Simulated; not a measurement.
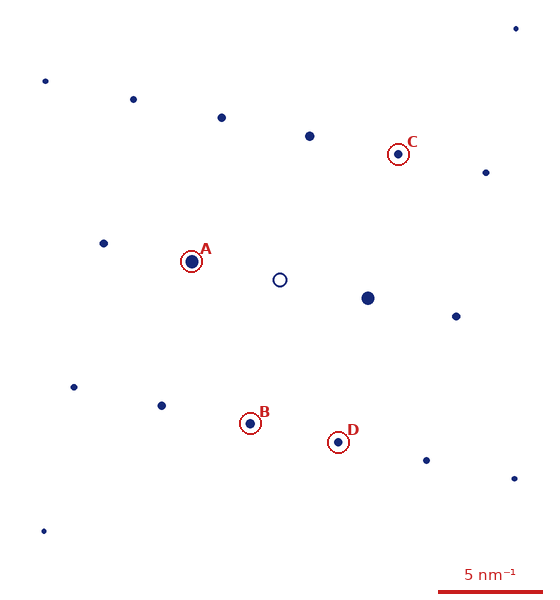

Computed electron diffraction pattern, 200 kV, single scattering only, B = 0.5 Å². The zone axis points towards the electron source and the pattern is seen from the source side.

Crystal: Al, space group Fm-3m (No. 225), a = 3.991 Å. Structure: coordinates from a relaxation with DFT r2SCAN, scalar-relativistic, plane waves, PAW.

Spot A is indexed -1 1 1 and spot B 0 -2 2.

What are the indices of the remaining marked spots?

C = −A − B = 1 1 -3 (d = 1.203 Å). D = −A + B = 1 -3 1 (d = 1.203 Å).

Which zone axis is this?

The cross product of A and B is parallel to [211]; every spot obeys hu + kv + lw = 0.

What are the spacings of A and B and the angle between them?

d(A) = 2.304 Å, d(B) = 1.411 Å, and the angle is 90.0°.

Run time: the r2SCAN cell relaxation behind this took 34 s of wall time on one thread (processor not recorded). The program was a development build.
